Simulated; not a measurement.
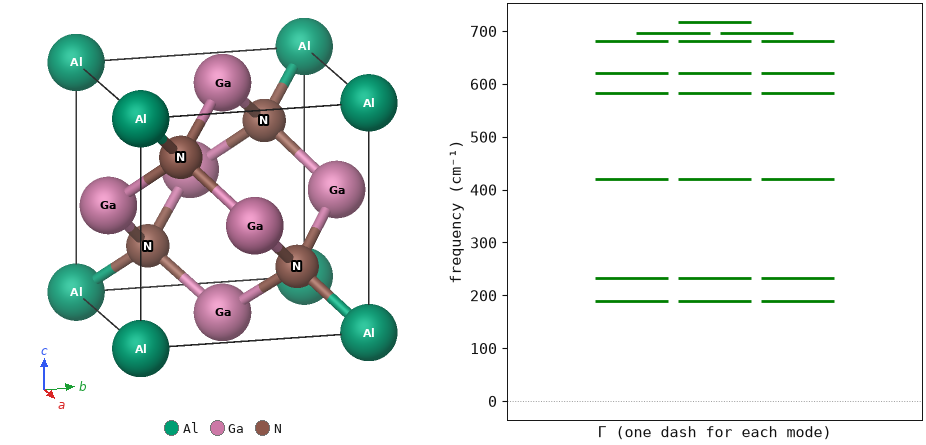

Plotted: zone-centre optical phonon frequencies (the three acoustic modes are left out) for AlGa₃N₄, space group P-43m (No. 215). The conventional cell is drawn beside the plot.

Structure:
```
Al Ga N
1.0
     4.42397    0.00000    0.00000
     0.00000    4.42397    0.00000
     0.00000    0.00000    4.42397
Al Ga N
1 3 4
Direct
  0.00000 0.00000 0.00000
  0.50000 0.50000 0.00000
  0.50000 0.00000 0.50000
  0.00000 0.50000 0.50000
  0.75506 0.75506 0.24494
  0.75506 0.24494 0.75506
  0.24494 0.75506 0.75506
  0.24494 0.24494 0.24494
```

Computed with an electronic-structure code: harmonic phonon frequencies at the zone centre with atoms at rest in the given cell, without the long-range term of polar modes, the three translations left out, imaginary frequencies are negative; plane waves with PAW datasets, Γ-centred k mesh. Level: PBEsol, no spin polarisation.

```tsv
setting	value
wave cutoff	420 eV
k mesh	6×6×6
occupations	fixed
pressure	6 GPa
phonon method	linear response
```

### What do the frequencies say about stability?

No frequency is imaginary, so the structure is stable to these displacements (zone-boundary modes weren't tested here).

### What is the highest frequency?

The highest mode lies at 716.4 cm⁻¹ (without the field of polar modes).

### List the optical modes with their degeneracies.

188.5 (×3), 233.3 (×3), 420.3 (×3), 582.8 (×3), 621.2 (×3), 681.4 (×3), 696.9 (×2), 716.4 cm⁻¹.

Note: response not fully shown to be converged on the k mesh.

The PBEsol phonon run behind this took 1.8 min (wall time) on 2 threads of Intel Xeon 6975P-C (Granite Rapids), with a peak memory of 1.9 GiB. Launch command: `dft run input.yaml --threads 2 --pin off --max-ram 6144MiB --backend cpu --events-out ev --progress --plain --runs-dir out`. The host was shared, and the program was a development build.
